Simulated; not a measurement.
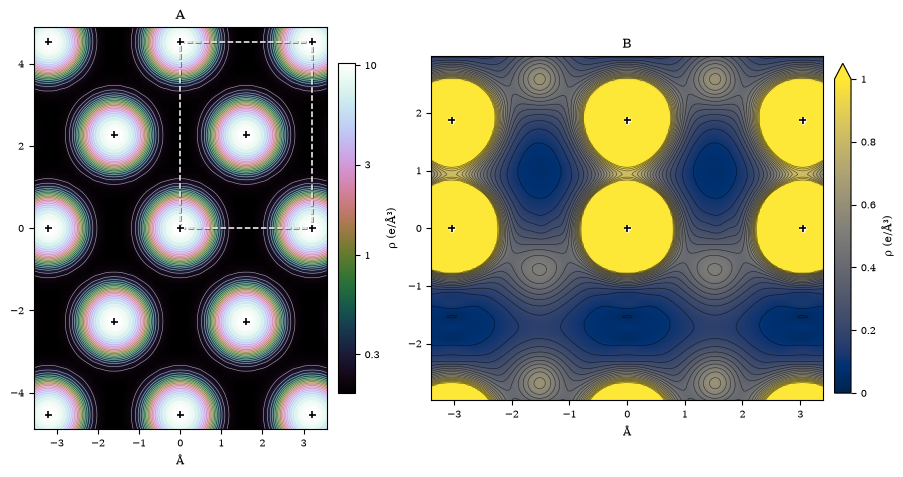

The valence pseudo-density of 2 systems, each on a plane through atoms (crosses mark nuclei in the plane).

Theory: DFT PBEsol, scalar-relativistic, plane waves, PAW.

System 1: Ti, the (011) plane of the conventional cell. Space group Im-3m; computed without spin polarisation.

```yaml
crystal:
  lattice:
    - [3.21023, 0.00000, 0.00000]
    - [0.00000, 3.21023, 0.00000]
    - [0.00000, 0.00000, 3.21023]
  atoms:
    - { symbol: Ti, position: [0.00000, 0.00000, 0.00000] }
    - { symbol: Ti, position: [0.50000, 0.50000, 0.50000] }
```

System 2: CoO, the (100) plane of the cell of the magnetic structure. Space group P6₃mc; a cell that goes back to a database of computed crystals (as listed there, or changed since), not necessarily the ambient phase; spin-polarised.

### Which map belongs to which system?

Panel A is system 1, Ti: the plane holds Ti. Ti–Ti (2.78 Å): ρ at the midpoint is about 0.2 e/Å³. Panel B is system 2, CoO: the plane holds Co and O. Co–O (1.87 Å): ρ at the midpoint is about 0.81 e/Å³.

Wall-clock times: PBEsol single point, 2.8 s on 2 threads of virtual AMD Turin (Zen 5); PBEsol cell relaxation (4 atoms), 4.4 min on 2 threads of Intel Xeon Platinum 8488C (Sapphire Rapids). Each time covers all that its run computed. The hosts were shared with other jobs. The program was a development build.
